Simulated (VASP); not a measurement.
**BaO: a failed or faulty run and its cure**

System: BaO (2 atoms in the cell).
Method of run A: Kohn-Sham DFT of a periodic cell, r2SCAN, VASP PAW PBE potentials, recommended (VASP 6.6.1).

The structure derives from an entry of the Crystallography Open Database. The run did not end well. 

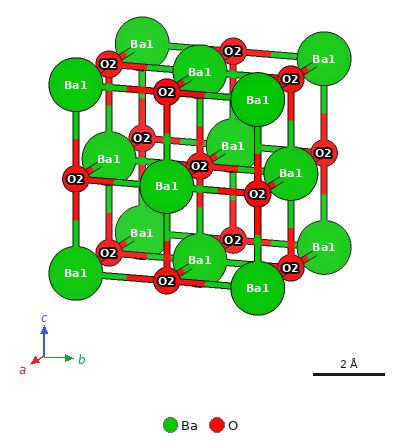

Fig. 1: The structure (ball-and-stick view of the cell 4 times as large as that of the calculation, set on its symmetry axes, seen slightly off an axis; atoms are numbered from 1 in the order of the input). Near neighbours in the crystal (not all of them lie inside the picture): Ba has 6 O at 2.75 Å; O has 6 Ba at 2.75 Å.

## INCAR, run A
```
SYSTEM = BaO
ALGO     = Normal         ! electronic algorithm
EDIFF    = 1E-6           ! SCF threshold, eV
ENCUT    = 520            ! plane-wave cutoff, eV
ISIF     = 2              ! what is computed and relaxed
ISMEAR   = 0              ! smearing method
ISYM     = 3            
LASPH    = .TRUE.         ! aspherical terms in the spheres
LCHARG   = .FALSE.        ! write CHGCAR
LMIXTAU  = .TRUE.       
LREAL    = .FALSE.        ! projectors in reciprocal space
LWAVE    = .FALSE.        ! write WAVECAR
METAGGA  = R2SCAN         ! meta-GGA
NBANDS   = 15             ! bands
NELM     = 100            ! most SCF steps
PREC     = Accurate       ! precision mode
SIGMA    = 0.02           ! smearing width, eV
```

## KPOINTS, run A
```
k-points
0
G
  6 6 6
  0 0 0
```

## POSCAR, run A
```
BaO
1.0
    0.0000000000      2.7500000000      2.7500000000
    2.7500000000      0.0000000000      2.7500000000
    2.7500000000      2.7500000000      0.0000000000
Ba O
1 1
Direct
    0.0000000000      0.0000000000      0.0000000000
    0.5000000000      0.5000000000      0.5000000000
```

Command:
```bash
cat potpaw_PBE.64/Ba_sv/POTCAR potpaw_PBE.64/O/POTCAR > POTCAR
mpirun -np 1 vasp_std > vasp.out
```

Hardware: 1 thread of AMD EPYC (Zen 5), 450 GiB of memory available, shared host.

## OSZICAR and lines of OUTCAR (run A)
```
N       E                     dE             d eps       ncg     rms          rms(c)
DAV:   1     0.489579295566E+02    0.48958E+02   -0.80826E+03   480   0.102E+03
DAV:   2    -0.415984944317E+02   -0.90556E+02   -0.80293E+02   692   0.206E+02
DAV:   3    -0.452815801080E+02   -0.36831E+01   -0.36625E+01   586   0.418E+01
DAV:   4    -0.453196399611E+02   -0.38060E-01   -0.38055E-01   558   0.462E+00
DAV:   5    -0.453201186462E+02   -0.47869E-03   -0.47868E-03   571   0.448E-01
[... from OUTCAR:]
   NELECT =      16.0000    total number of electrons
 number of electron      16.0000000 magnetization
  free energy    TOTEN  =       -45.31963996 eV
  energy without entropy =      -45.31963996  energy(sigma->0) =      -45.31963996
roperly         |
|     initialised                                                             |
|                                                                             |
|     If you are not a developer, you should not encounter this problem.      |
|     Please submit a bug report.                                             |
|                                                                             |
 -----------------------------------------------------------------------------

1
```

> What should be changed in this input?

The run ended with an error.

A run of the same system that converges differs from this input as follows (lines with − go, lines with + come):
```diff
-ISYM     = 3           
+ISYM     = 2
```

## OSZICAR and lines of OUTCAR (run B)
```
N       E                     dE             d eps       ncg     rms          rms(c)
DAV:   1     0.489579295566E+02    0.48958E+02   -0.80826E+03   480   0.102E+03
DAV:   2    -0.415984944317E+02   -0.90556E+02   -0.80293E+02   692   0.206E+02
DAV:   3    -0.452815801080E+02   -0.36831E+01   -0.36625E+01   586   0.418E+01
DAV:   4    -0.453196399611E+02   -0.38060E-01   -0.38055E-01   558   0.462E+00
DAV:   5    -0.453201186462E+02   -0.47869E-03   -0.47868E-03   571   0.448E-01    0.908E+00
DAV:   6    -0.375568135830E+02    0.77633E+01   -0.55370E+00   550   0.189E+01    0.437E+00
DAV:   7    -0.374486694354E+02    0.10814E+00   -0.47017E-01   529   0.600E+00    0.214E+00
DAV:   8    -0.388406658010E+02   -0.13920E+01   -0.47191E-01   501   0.677E+00    0.515E-01
DAV:   9    -0.375370111085E+02    0.13037E+01   -0.34332E-01   501   0.527E+00    0.249E-01
DAV:  10    -0.378047340181E+02   -0.26772E+00   -0.96937E-02   494   0.293E+00    0.180E-01
DAV:  11    -0.378168290272E+02   -0.12095E-01   -0.25527E-03   571   0.601E-01    0.282E-01
DAV:  12    -0.378055334293E+02    0.11296E-01   -0.45651E-03   494   0.767E-01    0.623E-02
DAV:  13    -0.378051440983E+02    0.38933E-03   -0.12738E-03   480   0.377E-01    0.399E-02
DAV:  14    -0.378050823358E+02    0.61762E-04   -0.38971E-05   642   0.595E-02    0.196E-02
DAV:  15    -0.378051956615E+02   -0.11333E-03   -0.16230E-04   480   0.114E-01    0.211E-02
DAV:  16    -0.378051914907E+02    0.41708E-05   -0.73281E-05   494   0.720E-02    0.159E-02
DAV:  17    -0.378052032882E+02   -0.11798E-04   -0.15485E-05   494   0.397E-02    0.130E-03
DAV:  18    -0.378052058861E+02   -0.25979E-05   -0.19062E-06   412   0.141E-02    0.197E-03
DAV:  19    -0.378052058455E+02    0.40606E-07   -0.90595E-08   261   0.274E-03
   1 F= -.37805206E+02 E0= -.37805206E+02  d E =-.126413E-27
[... from OUTCAR:]
  free energy    TOTEN  =       -37.80520585 eV
  energy without entropy =      -37.80520585  energy(sigma->0) =      -37.80520585
 E-fermi :   1.9550     XC(G=0): -10.2723     alpha+bet :-12.0620
  free  energy   TOTEN  =       -37.8052058455 eV
  energy  without entropy=      -37.8052058455  energy(sigma->0) =      -37.80520585
```

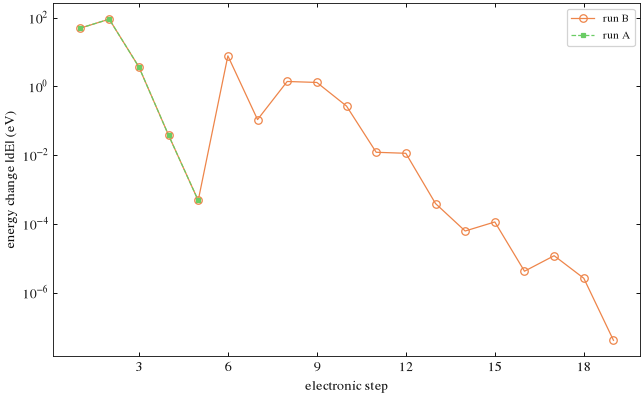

Fig. 2: Convergence of the two runs: energy change |dE| against the electronic step. Run B takes 19 steps in all, and run A stops after 5.

## The two runs side by side

| quantity | run A | run B |
| --- | --- | --- |
| outcome | error | converged |
| free energy per atom (eV) | – | −18.9026 |
| gap on the mesh (eV) | – | 2.23 |
| pressure (GPa) | – | 3.75 |
| volume per atom (Å³) | – | 20.80 |
| largest force (eV/Å) | – | 0.000 |
| SCF iterations | – | 19 |
| irreducible k-points | – | 16 |
| plane waves at Γ | – | 1139 |

Of two timed runs behind this (inputs of 2 atoms; 1 unconverged or failed), the shorter lasted 8.7 s of wall time and the longer 40 s, on one MPI rank of AMD EPYC 9R45 (Zen 5). The machines were shared with other jobs.
